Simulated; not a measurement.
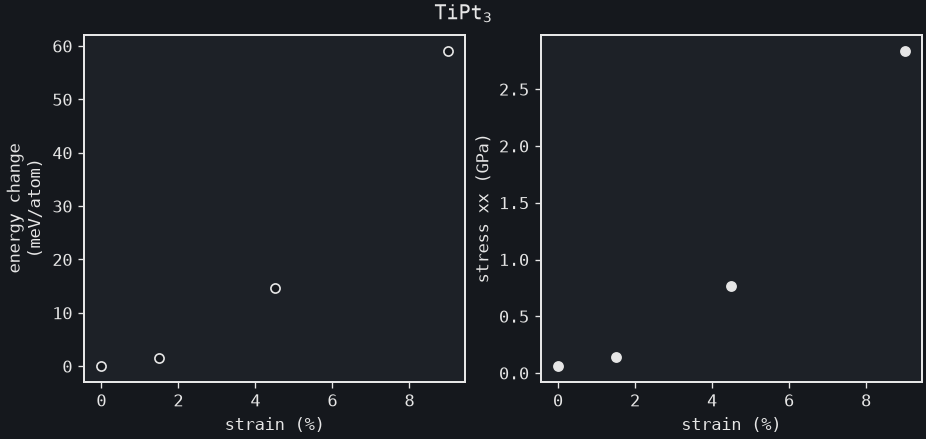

The plot gives the computed energy change and stress xx against strain for TiPt₃, space group Pm-3m (No. 221).

Structure:
```xyz
4
Lattice="3.8994 0.0000 0.0000 0.0000 3.8994 0.0000 0.0000 0.0000 3.8994" Properties=species:S:1:pos:R:3 pbc="T T T"
Ti    0.0000    0.0000    0.0000
Pt    0.0000    1.9497    1.9497
Pt    1.9497    0.0000    1.9497
Pt    1.9497    1.9497    0.0000
```

Calculation: energy, stress and cell of a relaxed crystal along a series of strains, atoms and what the cell freedom names relaxed within the symmetry; stress is positive in compression; plane waves with PAW datasets, Γ-centred k mesh; energies extrapolated to zero smearing. Level: PBEsol, no spin polarisation.

- wave cutoff: 420 eV
- k mesh: 14×14×14
- occupations: Gaussian
- smearing width: 0.1 eV
- strain kind: shear ca
- cell freedom: cell held, c moved along a by strain times its height

The points at strain 3.0 % and 6.0 % are left out of the plot. What values does the calculation give there?

```json
{"strain (%)": "3.0", "energy change (meV/atom)": "6.52", "stress xx (GPa)": "0.37"}
{"strain (%)": "6.0", "energy change (meV/atom)": "26.17", "stress xx (GPa)": "1.31"}
```

Timing: 6 timed runs behind this (PBEsol single point; inputs of 4 atoms) took 9.9 s to 1.8 min of wall time each (median 69 s), on one thread of Arm Neoverse V2. Launch command: `dft run input.yaml --threads 1 --pin off --max-ram 2560MiB --backend cpu --events-out ev --progress --plain --runs-dir out`. The hosts were shared, so the times are rough. The program was a development build.
